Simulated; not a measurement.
A series of calculations on GaN

Part 1: Scan

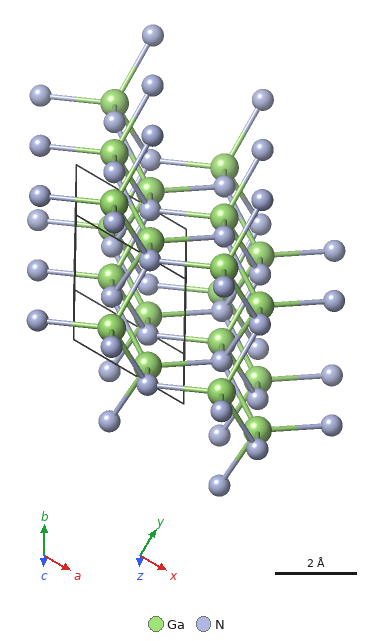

A scan of crystalline GaN (P6_3mc): the cell is strained along y alone, with the atoms kept at their fractional coordinates. x, y and z are the Cartesian axes of the input. The picture shows the reference cell. A ball-and-stick model of the cell of the calculation, repeated 2 × 2 × 2 with one cell outlined, seen along the c axis, with a slight tilt.

Method: DFT r2SCAN, scalar-relativistic, plane waves, PAW. (plane-wave cutoff 500 eV; k-point mesh 12 × 12 × 6; occupations gaussian; smearing width 0.05 eV; no spin polarisation). Energies (free energies at the smearing named) are counted from the cell as listed in its source, which wasn't relaxed.

Input
```yaml
crystal:
  lattice:
    - [3.1799996605, 0.0, 0.0]
    - [-1.5899998303, 2.75396049, 0.0]
    - [0.0, 0.0, 5.166]
  atoms:
    - { symbol: Ga, position: [0.3333333333, 0.6666666667, 0.0] }
    - { symbol: Ga, position: [0.6666666667, 0.3333333333, 0.5] }
    - { symbol: "N", position: [0.3333333333, 0.6666666667, 0.375] }
    - { symbol: "N", position: [0.6666666667, 0.3333333333, 0.875] }
basis:
  ecutwfc: 500
kpoints:
  mp_grid: { grid: [12, 12, 6] }
hamiltonian:
  xc: r2scan
scf:
  occupations: { method: gaussian, width: 0.05 }
output:
  forces: true
  stress: true
  eigenvalues: true
  write_density: true
  write_potential: true
  elf: true
  volumetric_format: npy
```

Launched with:
```bash
dft run input.yaml --threads 1 --pin off --max-ram 2560MiB --backend cpu --events-out ev --progress --plain --runs-dir out
```

What energies does the calculation give (the strain: −0.040, −0.030, −0.020, −0.010, 0.000, 0.010, 0.020, 0.030, 0.035, 0.040)?

| strain | E − E(ref) (meV/atom) |
| --- | --- |
| −0.040 | 27.7 |
| −0.030 | 15.4 |
| −0.020 | 6.9 |
| −0.010 | 1.8 |
| 0.000 | 0.0 |
| 0.010 | 1.2 |
| 0.020 | 5.2 |
| 0.030 | 11.7 |
| 0.035 | 15.9 |
| 0.040 | 20.6 |

The lowest computed point lies at the strain 0.00 (0.0 meV/atom). The unrelaxed reference is under a pressure of 1.1 GPa, which tilts the curve. The distortion takes the space group from P6_3mc to Cmc2_1. At the strain −0.04 the cell of the drawing goes b 3.180 → 3.085 Å, γ 120.0° → 121.0°.

Part 2: Scan

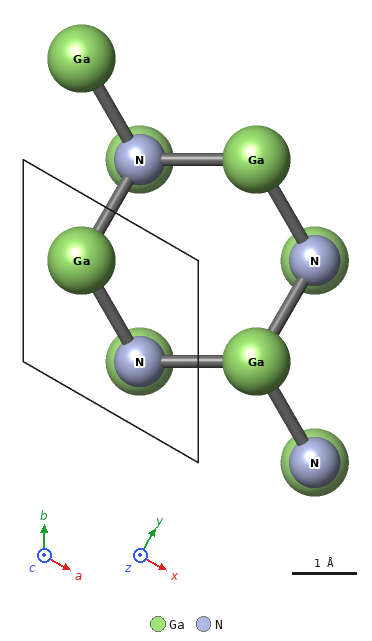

Energy scan for solid GaN (P6_3mc), in which the cell is strained equally along x and y and separately along z, with the atoms kept at their fractional coordinates. x, y and z are the Cartesian axes of the input. The picture shows the reference cell. The picture is a ball-and-stick view of the cell of the calculation, repeated 2 × 2 × 1 with one cell outlined, seen along the c axis.

All numbers below come from DFT r2SCAN, scalar-relativistic, plane waves, PAW. Settings: plane-wave cutoff 500 eV; k-point mesh 12 × 12 × 6; occupations gaussian; smearing width 0.05 eV; no spin polarisation. Energies (free energies at the smearing named) are counted from the cell as listed in its source, which wasn't relaxed.

```xyz
4
Lattice="3.1800 0.0000 0.0000 -1.5900 2.7540 0.0000 0.0000 0.0000 5.1660" Properties=species:S:1:pos:R:3 pbc="T T T"
Ga    0.0000    1.8360    0.0000
Ga    1.5900    0.9180    2.5830
N     0.0000    1.8360    1.9373
N     1.5900    0.9180    4.5203
```

> What energies does the calculation give on a grid with rows −0.030, −0.015, 0.000, 0.015, 0.030 and columns −0.030, −0.015, 0.000, 0.015, 0.030 (strain along x and y; strain along z)?

Rows: strain along x and y; columns: strain along z; values in meV/atom.

```tsv
	−0.030	−0.015	0.000	0.015	0.030
−0.030	70.3	49.9	38.6	35.4	39.2
−0.015	36.3	18.5	9.7	8.7	14.6
0.000	22.0	6.6	0.0	1.1	9.0
0.015	25.0	11.7	7.2	10.2	20.0
0.030	42.8	31.6	29.0	33.8	45.2
```

In pairs of (strain along x and y; strain along z): the lowest computed point lies at (0.000, 0.000) (0.0 meV/atom), the highest at (−0.030, −0.030) (70.3 meV/atom). The valley is tilted: raising the in-plane strain is made harder by raising the strain along z. Over the ranges scanned the energy rises more along the first axis, the in-plane strain. The pressure runs from −13.7 GPa at (0.030, 0.030) to 23.4 GPa at (−0.030, −0.030).

Part 3: Energy map

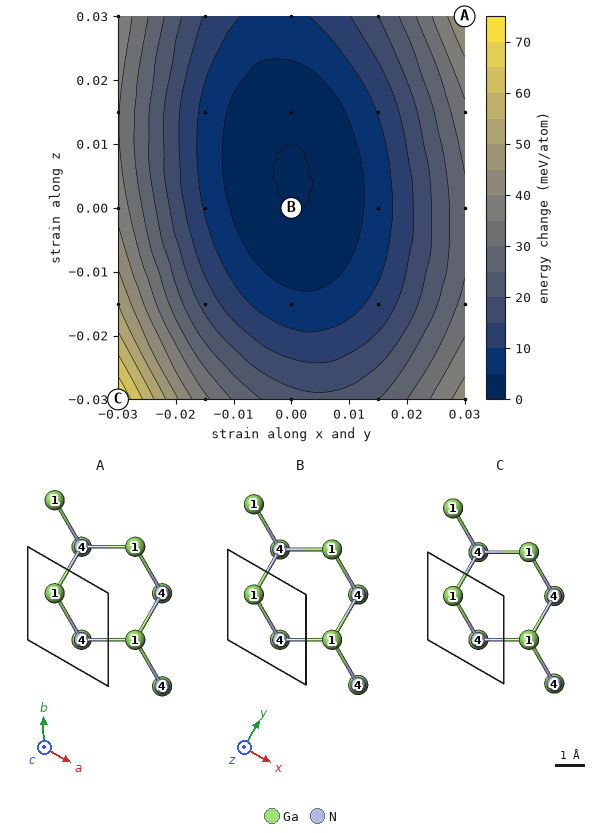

Energy scan for solid GaN (P6_3mc), in which the cell is strained equally along x and y and separately along z, with the atoms kept at their fractional coordinates. x, y and z are the Cartesian axes of the input. The map is interpolated between the computed points (dots). The lettered frames are marked on it. The picture is a ball-and-stick view of the cell of the calculation, repeated 2 × 2 × 1 with one cell outlined, seen along the c axis.

These are results of an electronic-structure code, DFT r2SCAN, scalar-relativistic, plane waves, PAW, not measurements. Settings: plane-wave cutoff 500 eV; k-point mesh 12 × 12 × 6; occupations gaussian; smearing width 0.05 eV; no spin polarisation. Energies (free energies at the smearing named) are counted from the cell as listed in its source, which wasn't relaxed.

Describe the energy landscape.

In pairs of (strain along x and y; strain along z): the lowest computed point lies at (0.000, 0.000) (0.0 meV/atom), the highest at (−0.030, −0.030) (70.3 meV/atom). The valley is tilted: raising the in-plane strain is made harder by raising the strain along z. Over the ranges scanned the energy rises more along the first axis, the in-plane strain. The pressure runs from −13.7 GPa at (0.030, 0.030) to 23.4 GPa at (−0.030, −0.030). The frames lie at A (0.030, 0.030): 45.2 meV/atom, B (0.000, 0.000): 0.0 meV/atom, C (−0.030, −0.030): 70.3 meV/atom.

The computed points:

Rows: strain along x and y; columns: strain along z; values in meV/atom.

```tsv
	−0.030	−0.015	0.000	0.015	0.030
−0.030	70.3	49.9	38.6	35.4	39.2
−0.015	36.3	18.5	9.7	8.7	14.6
0.000	22.0	6.6	0.0	1.1	9.0
0.015	25.0	11.7	7.2	10.2	20.0
0.030	42.8	31.6	29.0	33.8	45.2
```

Run times: 32 of the runs behind this (r2SCAN single point; inputs of 4 atoms) needed 10 to 40 s of wall time each (median 13 s), on one thread of Intel Xeon at 2.7 GHz. The hosts were shared, and the program was a development build.
